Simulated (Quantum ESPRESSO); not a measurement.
## Run report: FeSi$_{2}$, relaxation of cell and atoms (part 1 of 2)

FeSi$_{2}$ (P4/mmm, 3 atoms in the cell), computed with Kohn-Sham DFT of a periodic cell, PBEsol, GBRV 1.5 PBEsol, spin-polarised (Quantum ESPRESSO 7.5).

The structure derives from an entry of the Crystallography Open Database.

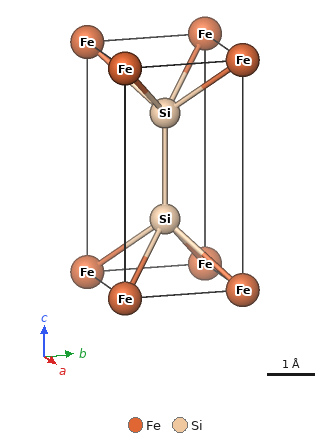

The structure as given in the input (ball-and-stick view of the cell of the calculation, seen slightly off an axis). An atom can appear more than once, as a periodic image. Near neighbours in the periodic cell (some may lie outside the picture): Fe has 8 Si at 2.35 Å; Si has 4 Fe at 2.35 Å and 1 Si at 2.36 Å.

### Key numbers

| quantity | value |
| --- | --- |
| outcome | converged |
| space group (tolerance 0.01 Å) | P4/mmm (123) |
| electrons treated | 24 |
| free energy | −3665.3951 eV |
| Fermi energy | 16.438 eV |
| gap on the k-point mesh | none (metallic) |
| net moment of the cell | 0.00 μB |
| integrated absolute moment | 0.00 μB |
| pressure | 30.00 GPa |
| final volume | 32.51 Å³ |
| largest force (length of the vector) at the end | under 0.001 eV/Å |
| final cell | a = 2.561 Å, b = 2.561 Å, c = 4.957 Å, α = 90.00°, β = 90.00°, γ = 90.00° |
| hardware | 2 threads of Intel Xeon (Sapphire Rapids), 16 GiB of memory available, shared host |
| wall time | 2.4 min (CPU time 4.8 min) |
| peak memory | 0.36 GiB |

Notes on the run: SCF correction compared to forces is large. Points of doubt noted for this run: coarse mesh. The cell is under a pressure of 30 GPa at this level, so it is not at its volume of zero pressure.

### Input file
```
&CONTROL
  calculation = 'vc-relax'
  prefix = 'pwscf'
  outdir = './tmp'
  pseudo_dir = './pseudo'
  tprnfor = .true.
  tstress = .true.
  disk_io = 'low'
  nstep = 40
  forc_conv_thr = 0.0004
  etot_conv_thr = 1d-05
/
&SYSTEM
  ibrav = 0
  nat = 3
  ntyp = 2
  ecutwfc = 64
  ecutrho = 515
  nbnd = 22
  occupations = 'smearing'
  smearing = 'fd'
  degauss = 0.00367493
  nspin = 2
  starting_magnetization(1) = 0.1875
  starting_magnetization(2) = 0
/
&ELECTRONS
  conv_thr = 6d-10
  electron_maxstep = 120
  mixing_beta = 0.3
/
&IONS
  ion_dynamics = 'bfgs'
/
&CELL
  cell_dynamics = 'bfgs'
  press = 300
  press_conv_thr = 0.3
/
ATOMIC_SPECIES
Fe    55.8450 fe_pbesol_v1.5.uspp.F.UPF
Si    28.0850 si_pbesol_v1.uspp.F.UPF
CELL_PARAMETERS angstrom
   2.6840000000    0.0000000000    0.0000000000
   0.0000000000    2.6840000000    0.0000000000
   0.0000000000    0.0000000000    5.1280000000
ATOMIC_POSITIONS crystal
Fe     0.0000000000    0.0000000000    0.0000000000
Si     0.5000000000    0.5000000000    0.7300000000
Si     0.5000000000    0.5000000000    0.2700000000
K_POINTS automatic
7 7 4 0 0 0
```

Run as:
```bash
OMP_NUM_THREADS=1 mpirun -n 2 pw.x -nk 2 -in pw.in > pw.out
```

### The program's output
```
This program is part of the open-source Quantum ESPRESSO suite
     for quantum simulation of materials; please cite
         "P. Giannozzi et al., J. Phys.:Condens. Matter 21 395502 (2009);
         "P. Giannozzi et al., J. Phys.:Condens. Matter 29 465901 (2017);
         "P. Giannozzi et al., J. Chem. Phys. 152 154105 (2020);
          URL
     in publications or presentations arising from this work. More details at

     Message from routine setup:
     using ibrav=0 with symmetry is DISCOURAGED, use correct ibrav instead

     K-points division:     npool     =       2
     Subspace diagonalization in iterative solution of the eigenvalue problem:
     a serial algorithm will be used

     G-vector sticks info
     --------------------
     sticks:   dense  smooth     PW     G-vecs:    dense   smooth      PW
     Sum        1049     517    161                49239    17181    2867

     Using Slab Decomposition

     bravais-lattice index     =            0
     lattice parameter (alat)  =       5.0720  a.u.
     unit-cell volume          =     249.2927 (a.u.)^3
     number of atoms/cell      =            3
     number of atomic types    =            2
     number of electrons       =        24.00
     number of Kohn-Sham states=           22
     kinetic-energy cutoff     =      64.0000  Ry
     charge density cutoff     =     515.0000  Ry
     scf convergence threshold =      6.0E-10
     mixing beta               =       0.3000
     number of iterations used =            8  plain     mixing
     energy convergence thresh.=      1.0E-05
     force convergence thresh. =      4.0E-04
     press convergence thresh. =      3.0E-01
     Exchange-correlation= SLA  PW   PSX  PSC
                           (   1   4  10   8   0   0   0)
     nstep                     =           40

     celldm(1)=   5.072025  celldm(2)=   0.000000  celldm(3)=   0.000000
     celldm(4)=   0.000000  celldm(5)=   0.000000  celldm(6)=   0.000000

     crystal axes: (cart. coord. in units of alat)
               a(1) = (   1.000000   0.000000   0.000000 )
               a(2) = (   0.000000   1.000000   0.000000 )
               a(3) = (   0.000000   0.000000   1.910581 )

     reciprocal axes: (cart. coord. in units 2 pi/alat)
               b(1) = (  1.000000  0.000000  0.000000 )
               b(2) = (  0.000000  1.000000  0.000000 )
               b(3) = (  0.000000  0.000000  0.523401 )

     PseudoPot. # 1 for Fe read from file:
     fe_pbesol_v1.5.uspp.F.UPF
     Pseudo is Ultrasoft + core correction, Zval = 16.0
     Generated by new atomic code, or converted to UPF format
     Using radial grid of  861 points,  6 beta functions with:
                l(1) =   0
                l(2) =   0
                l(3) =   1
                l(4) =   1
                l(5) =   2
                l(6) =   2
     Q(r) pseudized with  8 coefficients,  rinner =    1.000   1.000   1.000
                                                       1.000   1.000

     PseudoPot. # 2 for Si read from file:
     si_pbesol_v1.uspp.F.UPF
     Pseudo is Ultrasoft + core correction, Zval =  4.0
     Generated by new atomic code, or converted to UPF format
     Using radial grid of  899 points,  6 beta functions with:
                l(1) =   0
                l(2) =   0
                l(3) =   1
                l(4) =   1
                l(5) =   2
                l(6) =   2
     Q(r) pseudized with  8 coefficients,  rinner =    0.900   0.900   0.900
                                                       0.900   0.900

     atomic species   valence    mass     pseudopotential
     Fe               16.00    55.84500     Fe( 1.00)
     Si                4.00    28.08500     Si( 1.00)

     Starting magnetic structure
     atomic species   magnetization
     Fe              0.188
     Si              0.000

     16 Sym. Ops., with inversion, found

   Cartesian axes

     site n.     atom                  positions (alat units)
         1        Fe     tau(   1) = (   0.0000000   0.0000000   0.0000000  )
         2        Si     tau(   2) = (   0.5000000   0.5000000   1.3947243  )
         3        Si     tau(   3) = (   0.5000000   0.5000000   0.5158569  )

     number of k points=    30  Fermi-Dirac smearing, width (Ry)=  0.0037
                       cart. coord. in units 2pi/alat
        k(    1) = (   0.0000000   0.0000000   0.0000000), wk =   0.0051020
        k(    2) = (   0.0000000   0.0000000   0.1308502), wk =   0.0102041
        k(    3) = (   0.0000000   0.0000000  -0.2617005), wk =   0.0051020
        k(    4) = (   0.0000000   0.1428571   0.0000000), wk =   0.0204082
        k(    5) = (   0.0000000   0.1428571   0.1308502), wk =   0.0408163
        k(    6) = (   0.0000000   0.1428571  -0.2617005), wk =   0.0204082
        k(    7) = (   0.0000000   0.2857143   0.0000000), wk =   0.0204082
        k(    8) = (   0.0000000   0.2857143   0.1308502), wk =   0.0408163
        k(    9) = (   0.0000000   0.2857143  -0.2617005), wk =   0.0204082
        k(   10) = (   0.0000000   0.4285714   0.0000000), wk =   0.0204082
        k(   11) = (   0.0000000   0.4285714   0.1308502), wk =   0.0408163
        k(   12) = (   0.0000000   0.4285714  -0.2617005), wk =   0.0204082
        k(   13) = (   0.1428571   0.1428571   0.0000000), wk =   0.0204082
        k(   14) = (   0.1428571   0.1428571   0.1308502), wk =   0.0408163
        k(   15) = (   0.1428571   0.1428571  -0.2617005), wk =   0.0204082
        k(   16) = (   0.1428571   0.2857143   0.0000000), wk =   0.0408163
        k(   17) = (   0.1428571   0.2857143   0.1308502), wk =   0.0816327
        k(   18) = (   0.1428571   0.2857143  -0.2617005), wk =   0.0408163
        k(   19) = (   0.1428571   0.4285714   0.0000000), wk =   0.0408163
        k(   20) = (   0.1428571   0.4285714   0.1308502), wk =   0.0816327
        k(   21) = (   0.1428571   0.4285714  -0.2617005), wk =   0.0408163
        k(   22) = (   0.2857143   0.2857143   0.0000000), wk =   0.0204082
        k(   23) = (   0.2857143   0.2857143   0.1308502), wk =   0.0408163
        k(   24) = (   0.2857143   0.2857143  -0.2617005), wk =   0.0204082
        k(   25) = (   0.2857143   0.4285714   0.0000000), wk =   0.0408163
        k(   26) = (   0.2857143   0.4285714   0.1308502), wk =   0.0816327
        k(   27) = (   0.2857143   0.4285714  -0.2617005), wk =   0.0408163
        k(   28) = (   0.4285714   0.4285714   0.0000000), wk =   0.0204082
        k(   29) = (   0.4285714   0.4285714   0.1308502), wk =   0.0408163
        k(   30) = (   0.4285714   0.4285714  -0.2617005), wk =   0.0204082

     Dense  grid:    49239 G-vectors     FFT dimensions: (  40,  40,  72)

     Smooth grid:    17181 G-vectors     FFT dimensions: (  25,  25,  50)

     Check: negative core charge=   -0.000005
     Generating pointlists ...
     new r_m :   0.3611 (alat units)  1.8313 (a.u.) for type    1
     new r_m :   0.3611 (alat units)  1.8313 (a.u.) for type    2

     Initial potential from superposition of free atoms

     starting charge      22.9987, renormalised to      24.0000
     Starting wfcs are   21 randomized atomic wfcs +    1 random wfcs

     Self-consistent Calculation

     iteration #  1     ecut=    64.00 Ry     beta= 0.30
     Davidson diagonalization with overlap
     ethr =  1.00E-02,  avg # of iterations =  5.2

     total energy              =    -269.25316992 Ry
     estimated scf accuracy    <       0.74414539 Ry

     total magnetization       =     1.32 Bohr mag/cell
     absolute magnetization    =     1.71 Bohr mag/cell

     iteration #  2     ecut=    64.00 Ry     beta= 0.30
     Davidson diagonalization with overlap
     ethr =  3.10E-03,  avg # of iterations =  2.2

     total energy              =    -269.28436323 Ry
     estimated scf accuracy    <       0.85436842 Ry

     total magnetization       =     0.83 Bohr mag/cell
     absolute magnetization    =     1.23 Bohr mag/cell

     iteration #  3     ecut=    64.00 Ry     beta= 0.30
     Davidson diagonalization with overlap
     ethr =  3.10E-03,  avg # of iterations =  1.1

     total energy              =    -269.38310131 Ry
     estimated scf accuracy    <       0.14488725 Ry

     total magnetization       =     1.10 Bohr mag/cell
     absolute magnetization    =     1.53 Bohr mag/cell

     iteration #  4     ecut=    64.00 Ry     beta= 0.30
     Davidson diagonalization with overlap
     ethr =  6.04E-04,  avg # of iterations =  1.4

     total energy              =    -269.40645034 Ry
     estimated scf accuracy    <       0.03048105 Ry

     total magnetization       =     0.84 Bohr mag/cell
     absolute magnetization    =     1.25 Bohr mag/cell

     iteration #  5     ecut=    64.00 Ry     beta= 0.30
     Davidson diagonalization with overlap
     ethr =  1.27E-04,  avg # of iterations =  1.4

     total energy              =    -269.41599718 Ry
     estimated scf accuracy    <       0.01998496 Ry

     total magnetization       =     0.30 Bohr mag/cell
     absolute magnetization    =     0.76 Bohr mag/cell

     iteration #  6     ecut=    64.00 Ry     beta= 0.30
     Davidson diagonalization with overlap
     ethr =  8.33E-05,  avg # of iterations =  1.0

     total energy              =    -269.42061457 Ry
     estimated scf accuracy    <       0.02264710 Ry

     total magnetization       =     0.31 Bohr mag/cell
     absolute magnetization    =     0.78 Bohr mag/cell

     iteration #  7     ecut=    64.00 Ry     beta= 0.30
     Davidson diagonalization with overlap
     ethr =  8.33E-05,  avg # of iterations =  1.3

     total energy              =    -269.42621024 Ry
     estimated scf accuracy    <       0.00070605 Ry

     total magnetization       =     0.20 Bohr mag/cell
     absolute magnetization    =     0.40 Bohr mag/cell

     iteration #  8     ecut=    64.00 Ry     beta= 0.30
     Davidson diagonalization with overlap
     ethr =  2.94E-06,  avg # of iterations =  3.6

     total energy              =    -269.42645023 Ry
     estimated scf accuracy    <       0.00039996 Ry

     total magnetization       =     0.19 Bohr mag/cell
     absolute magnetization    =     0.34 Bohr mag/cell

     iteration #  9     ecut=    64.00 Ry     beta= 0.30
     Davidson diagonalization with overlap
     ethr =  1.67E-06,  avg # of iterations =  2.1

     total energy              =    -269.42687211 Ry
     estimated scf accuracy    <       0.00005106 Ry

     total magnetization       =     0.16 Bohr mag/cell
     absolute magnetization    =     0.22 Bohr mag/cell

     iteration # 10     ecut=    64.00 Ry     beta= 0.30
     Davidson diagonalization with overlap
     ethr =  2.13E-07,  avg # of iterations =  1.6

     total energy              =    -269.42688407 Ry
     estimated scf accuracy    <       0.00000892 Ry

     total magnetization       =     0.15 Bohr mag/cell
     absolute magnetization    =     0.21 Bohr mag/cell

[... 64 further cycles ...]
     iteration #  4     ecut=    64.00 Ry     beta= 0.30
     Davidson diagonalization with overlap
     ethr =  4.93E-04,  avg # of iterations =  1.2

     total energy              =    -269.40097619 Ry
     estimated scf accuracy    <       0.00587727 Ry

     total magnetization       =     0.00 Bohr mag/cell
     absolute magnetization    =     0.00 Bohr mag/cell

     iteration #  5     ecut=    64.00 Ry     beta= 0.30
     Davidson diagonalization with overlap
     ethr =  2.45E-05,  avg # of iterations =  2.3

     total energy              =    -269.40155127 Ry
     estimated scf accuracy    <       0.00012170 Ry

     total magnetization       =     0.00 Bohr mag/cell
     absolute magnetization    =     0.00 Bohr mag/cell

     iteration #  6     ecut=    64.00 Ry     beta= 0.30
     Davidson diagonalization with overlap
     ethr =  5.07E-07,  avg # of iterations =  3.0

     total energy              =    -269.40156613 Ry
     estimated scf accuracy    <       0.00003756 Ry

     total magnetization       =     0.00 Bohr mag/cell
     absolute magnetization    =     0.00 Bohr mag/cell

     iteration #  7     ecut=    64.00 Ry     beta= 0.30
     Davidson diagonalization with overlap
     ethr =  1.57E-07,  avg # of iterations =  1.0

     total energy              =    -269.40156811 Ry
     estimated scf accuracy    <       0.00000067 Ry

     total magnetization       =     0.00 Bohr mag/cell
     absolute magnetization    =     0.00 Bohr mag/cell

     iteration #  8     ecut=    64.00 Ry     beta= 0.30
     Davidson diagonalization with overlap
     ethr =  2.81E-09,  avg # of iterations =  3.2

     total energy              =    -269.40156834 Ry
     estimated scf accuracy    <       0.00000012 Ry

     total magnetization       =     0.00 Bohr mag/cell
     absolute magnetization    =     0.00 Bohr mag/cell

     iteration #  9     ecut=    64.00 Ry     beta= 0.30
     Davidson diagonalization with overlap
     ethr =  4.85E-10,  avg # of iterations =  1.9

     total energy              =    -269.40156836 Ry
     estimated scf accuracy    <       0.00000001 Ry

     total magnetization       =     0.00 Bohr mag/cell
     absolute magnetization    =     0.00 Bohr mag/cell

     iteration # 10     ecut=    64.00 Ry     beta= 0.30
     Davidson diagonalization with overlap
     ethr =  4.77E-11,  avg # of iterations =  2.9

     total energy              =    -269.40156837 Ry
     estimated scf accuracy    <          8.0E-09 Ry

     total magnetization       =     0.00 Bohr mag/cell
     absolute magnetization    =     0.00 Bohr mag/cell

     iteration # 11     ecut=    64.00 Ry     beta= 0.30
     Davidson diagonalization with overlap
     ethr =  3.33E-11,  avg # of iterations =  1.4

     total energy              =    -269.40156838 Ry
     estimated scf accuracy    <          4.3E-10 Ry

     total magnetization       =     0.00 Bohr mag/cell
     absolute magnetization    =     0.00 Bohr mag/cell

     iteration # 12     ecut=    64.00 Ry     beta= 0.30
     Davidson diagonalization with overlap
     ethr =  1.78E-12,  avg # of iterations =  3.1

     total energy              =    -269.40156838 Ry
     estimated scf accuracy    <          4.8E-11 Ry

     total magnetization       =     0.00 Bohr mag/cell
     absolute magnetization    =     0.00 Bohr mag/cell

     iteration # 13     ecut=    64.00 Ry     beta= 0.30
     Davidson diagonalization with overlap
     ethr =  1.98E-13,  avg # of iterations =  2.5

     Magnetic moment per site  (integrated on atomic sphere of radius R)
     atom   1 (R=0.342)  charge= 14.2256  magn=  0.0000
     atom   2 (R=0.340)  charge=  1.6650  magn= -0.0000
     atom   3 (R=0.340)  charge=  1.6650  magn= -0.0000

     End of self-consistent calculation

 ------ SPIN UP ------------

          k = 0.0000 0.0000 0.0000 (  1871 PWs)   bands (ev):

   -70.4872 -36.7100 -36.7100 -36.6843   1.3913   6.6257   7.5517  12.2313
    14.3194  14.7422  14.7422  15.8503  21.8025  21.8025  23.2348  23.7012
    24.6536  24.8069  27.4840  27.4840  28.5154  28.5154

          k = 0.0000 0.0000 0.1354 (  1892 PWs)   bands (ev):

   -70.4872 -36.7100 -36.7100 -36.6843   1.7702   4.6741   9.7987  12.2424
    14.1269  14.7195  14.7195  15.8506  20.8191  22.2374  22.2374  23.0546
    25.4188  25.5085  25.5085  26.4192  30.9780  30.9780

          k = 0.0000 0.0000-0.2707 (  1920 PWs)   bands (ev):

   -70.4872 -36.7100 -36.7100 -36.6843   2.8627   2.9122  11.5530  12.2536
    13.6037  14.6972  14.6972  15.8508  19.3055  22.6859  23.1580  23.1580
    23.9490  23.9490  25.9076  26.9880  32.3630  34.6483

          k = 0.0000 0.1497 0.0000 (  1903 PWs)   bands (ev):

   -70.4826 -36.7538 -36.7061 -36.6791   1.8526   6.9253   7.9983  12.2162
    14.2931  14.3033  14.8250  15.4545  18.5842  22.3949  22.7602  23.8136
    24.3327  25.3770  27.4722  27.6251  28.7911  29.1171

          k = 0.0000 0.1497 0.1354 (  1890 PWs)   bands (ev):

   -70.4826 -36.7538 -36.7061 -36.6792   2.2258   5.0764  10.1132  12.2465
    13.7950  14.6118  14.8050  15.4566  18.9641  21.1285  21.6532  22.8219
    25.1973  25.8727  26.3774  28.9841  29.4123  31.3276

          k = 0.0000 0.1497-0.2707 (  1888 PWs)   bands (ev):

   -70.4826 -36.7538 -36.7061 -36.6792   3.3105   3.3391  11.8545  12.2804
    13.0900  14.7855  14.8275  15.4586  19.3093  19.9025  20.4615  23.8739
    24.2116  25.0501  27.3354  30.0180  30.7615  32.2789

          k = 0.0000 0.2994 0.0000 (  1890 PWs)   bands (ev):

   -70.4724 -36.8516 -36.6973 -36.6676   3.1980   7.7398   9.2612  11.1935
    13.3077  13.8384  14.7192  15.0178  16.5463  20.1937  21.4440  23.8585
    24.5541  25.2688  28.0138  30.1092  30.5665  30.8868

          k = 0.0000 0.2994 0.1354 (  1901 PWs)   bands (ev):

   -70.4724 -36.8516 -36.6973 -36.6676   3.5491   6.2180  10.8292  11.4666
    12.9063  13.8215  14.7219  15.0044  17.1112  19.0815  21.4704  23.7457
    24.2108  26.1201  26.8379  29.8751  31.8778  32.1823

          k = 0.0000 0.2994-0.2707 (  1896 PWs)   bands (ev):

   -70.4724 -36.8516 -36.6973 -36.6676   4.4674   4.7121  11.6604  11.9372
    12.6620  13.7524  14.7248  14.9910  17.8212  18.9212  19.3225  24.9432
    25.3268  25.6316  26.5916  27.9174  30.8444  33.2951
```
